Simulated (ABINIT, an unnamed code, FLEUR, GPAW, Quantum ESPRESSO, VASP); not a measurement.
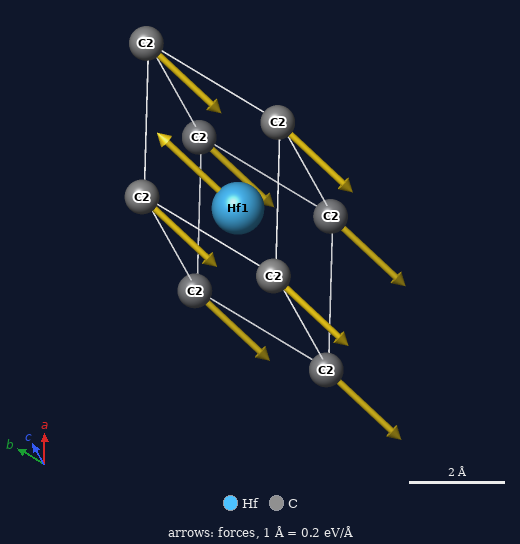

HfC (2 atoms) with its atoms moved off their places at random, by some hundredths of an ångström. The arrows are the forces from FLEUR (all-electron). The parent cell is a structure as deposited in the Crystallography Open Database.

```
Hf C
1.0
     0.00000    2.32500    2.32500
     2.32500    0.00000    2.32500
     2.32500    2.32500    0.00000
Hf C
1 1
Direct
  0.48872 0.50833 0.48842
  0.99015 0.01910 0.99366
```

The same cell was run in six programs or potential sets. Alike in all runs: functional PBE; k mesh 10 × 10 × 10 on the run's cell of 2 atoms; occupations fermi-dirac, width 0.05 eV; no spin polarisation; no spin-orbit coupling. The table gives the Cartesian components of the force on Hf1; with the net force removed, that on C2 is equal and opposite.

```tsv
program	Fx on Hf1 (eV/Å)	Fy on Hf1 (eV/Å)	Fz on Hf1 (eV/Å)
FLEUR (all-electron)	0.280	0.117	0.214
ABINIT (JTH PAW PBE v2.0)	0.277	0.116	0.212
Quantum ESPRESSO (SSSP 1.3 efficiency)	?	?	?
GPAW (PAW data 1.2.1)	0.290	0.121	0.222
unnamed code (unnamed-code PAW soft_1)	0.278	0.117	0.213
VASP (PBE potentials, release 64 Hf_pv, C)	0.273	0.114	0.209
```

Estimate the row of Quantum ESPRESSO (SSSP 1.3 efficiency).

(0.273, 0.114, 0.209) eV/Å on Hf1. The medians of the other rows are 0.278, 0.117, 0.213 eV/Å.

How well do the programs agree?

The size of the force spans 0.362 to 0.385 eV/Å. Against the median force vectors, the rows deviate by 0.005 eV/Å rms as a rule, and GPAW (PAW data 1.2.1) most, by 0.016 eV/Å. With one functional throughout, the spread comes from potentials, basis sets and numerical settings. Deviations count direction as well as size.

Caveat: spin-orbit coupling is left out, which matters for Hf, if less for volumes and forces than for levels.

Time and hardware:

- FLEUR: 1 thread of an Arm Neoverse V1, started by `inpgen -f crystal.txt -profile fastHighL; fleur_MPI`.
- ABINIT: 1 thread of an Arm Neoverse V1, started by `abinit run.abi > log 2>&1`.
- Quantum ESPRESSO: 1 thread of an Intel Xeon Platinum 8488C (Sapphire Rapids), started by `OMP_NUM_THREADS=1 pw.x -in pw.in > pw.out`.
- GPAW: 1 thread of an Arm Neoverse V2, started by `OMP_NUM_THREADS=1 python run.py`.
- unnamed code: 15 s of wall time on 1 thread of an Intel Xeon at 2.3 GHz, started by `dft run input.yaml --threads 1 --pin off --max-ram 3584MiB --backend cpu --events-out ev --progress --plain --runs-dir out`.
- VASP: 1 core of an Intel Xeon Platinum 8559C (Emerald Rapids), started by `mpirun -np 1 vasp_std > vasp.out`.

Time is that of a single run on a shared host, so it is rough. A time includes anything else that the run computed. The unnamed code was a development build. Quantum ESPRESSO was version 7.5.
